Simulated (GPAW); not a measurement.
The cell below is AsP in space group R3m. The cell is taken from a cell listed in the Materials Project, as set up for an electronic-structure calculation.

```xyz
6
Lattice="3.6853 0.0000 0.0000 -1.8426 3.1915 0.0000 0.0000 0.0000 9.9788" Properties=species:S:1:pos:R:3 pbc="T T T"
As    0.0000    0.0000    2.2700
P     1.8426    1.0638    1.0563
As    1.8426    1.0638    5.5962
P     0.0000    2.1277    4.3826
As    0.0000    2.1277    8.9225
P     0.0000    0.0000    7.7089
```

Hard-sphere model; van der Waals radii (Alvarez): As 1.88 Å, P 1.90 Å.

### Find the largest hole by geometry, and further ones that a grid search gives (radius above 0.15 Å; smaller ones may be missed, and maxima closer than 0.25 Å are merged).

```csv
hole,site,"x, y, z",radius (Å),nearest atoms,shape
V1,3a,"0.000, 0.000, 0.001",0.38,4 P + 4 As,8-coordinate
V2,3a,"0.333, 0.667, 0.170",0.32,3 P + 3 As (then 1 P),distorted octahedral
```

Nearest atoms are those whose sphere lies within 0.15 Å of the hole's sphere; in brackets, those within 0.5 Å. The largest sphere that fits anywhere has a diameter of 0.76 Å; no sphere of appreciable size can travel through the crystal.

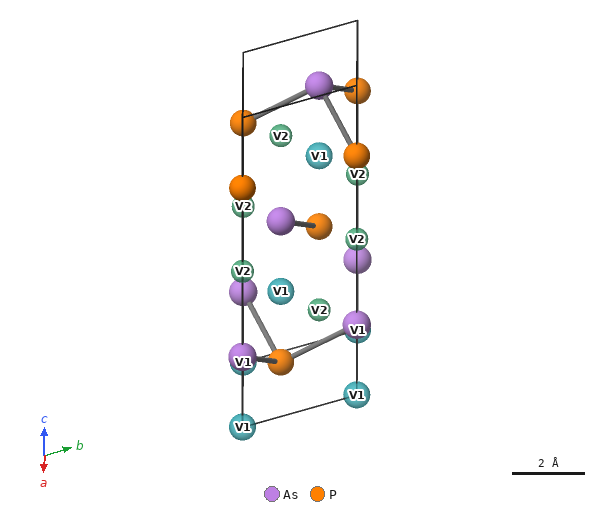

Translucent spheres (V1, V2) fill the 2 holes listed first by a grid search for holes with a radius above 0.15 Å (the largest is sure; smaller ones may be missed, and maxima closer than 0.25 Å are merged) at their true size; atoms are drawn smaller than their model radii. View from a free direction.

Run time: the PBE single point behind this (2 atoms in its input) took 34 s of wall time on one thread of Arm Neoverse V1. The host was shared, so the time is rough.
